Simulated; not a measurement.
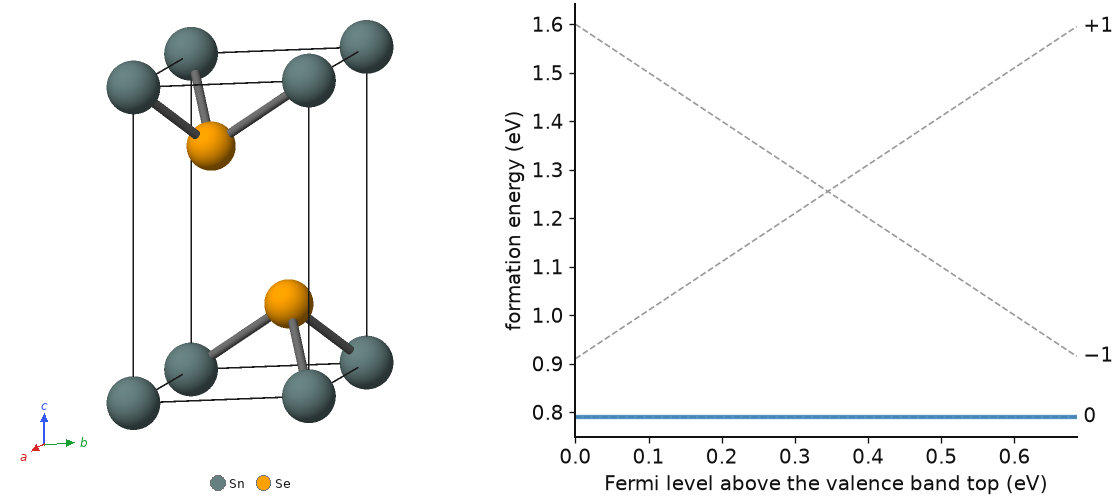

Method: charge states of a point defect in a periodic supercell, each relaxed, energies over the elements' standard states with the Fermi level at the host's valence band top, point-charge and potential alignment terms added, no band filling term, levels over that top; plane waves with PAW datasets; energies extrapolated to zero smearing. Level: PBE, allowed.

```json
{"setting": "host atoms in supercell", "value": "48"}
{"setting": "wave cutoff", "value": "420 eV"}
{"setting": "k mesh", "value": "2×2×2"}
{"setting": "occupations", "value": "Gaussian"}
{"setting": "smearing width", "value": "0.01 eV"}
{"setting": "k shift", "value": "(0.5, 0.5, 0.5) (mesh steps)"}
{"setting": "start displacement", "value": "0 Å"}
{"setting": "defect kind", "value": "substitution"}
{"setting": "removed element", "value": "Sn"}
{"setting": "added element", "value": "Ge"}
{"setting": "defect place", "value": "(0, 0, 0) (fraction of the host cell vector)"}
{"setting": "host gap", "value": "0.685 eV"}
{"setting": "static dielectric xx yy zz", "value": "(20.96, 20.96, 5.14)"}
```

Cell as given: a = 3.872 Å, b = 3.872 Å, c = 6.971 Å, α = 90.00°, β = 90.00°, γ = 120.00°; 3 atoms.

**Figure.** Formation energy of each charge state against the Fermi level for substitution (removed Sn, added Ge) in SnSe₂. The thick line follows the lowest charge state; the axis spans the host's computed gap. The cell is drawn beside the plot.

Charge 0 is the lowest at every Fermi level in the gap, so no transition level lies inside it. The lowest state is 0 at the valence band top, 0 at mid-gap and 0 at the conduction band bottom, 0.69 eV higher. With the Fermi level at mid-gap the formation energy is 0.8 eV against the elements' standard states.

Limits of the calculation: a crossing between the sampled k points may be missed; bands overlap; charged cell in a neutralising background; coarse k mesh; narrow smearing for a metal; small supercell; starting moments lost; symmetry that the supercell leaves at the site kept.

Wall times with 48 atoms in the input: PBE single point, 37 s; PBE relaxation (3 runs), 3.4 to 7.4 min each. They ran on 4 threads of Intel Xeon Platinum 8559C (Emerald Rapids). Launch command: `dft run input.yaml --threads 4 --pin off --max-ram 10240MiB --backend cpu --events-out ev --progress --plain --runs-dir out`. This isn't a like-for-like benchmark. The machines were shared with other jobs. The program was a development build.
